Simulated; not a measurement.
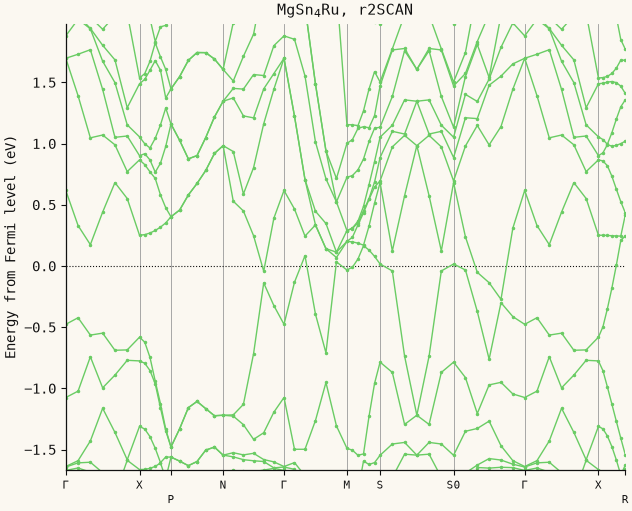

Band structure. Energies are counted from the Fermi level. The path runs straight from each named point to the next. The path has few k points, so lines between them are rough.

Question: Which Bravais lattice do the labels of the path belong to?

Answer: A body-centred tetragonal lattice: the path Γ–X–P–N–Γ–M–S–S0–Γ–X–R runs through the special points of its Brillouin zone.

Calculation on MgSn₄Ru, space group I4/mcm, 12 atoms in the cell.

Method: DFT with r2SCAN, PAW plane waves, no spin polarisation, 6×6×6 k mesh, Fermi-Dirac smearing of 0.1 eV.

Question: Does this material conduct, going by its bands?

Answer: A metal: bands cross the Fermi level along this path.

Timing: the run behind this (12 atoms in its input) took 2.5 min of wall time on one thread (processor not recorded). The program was a development build.
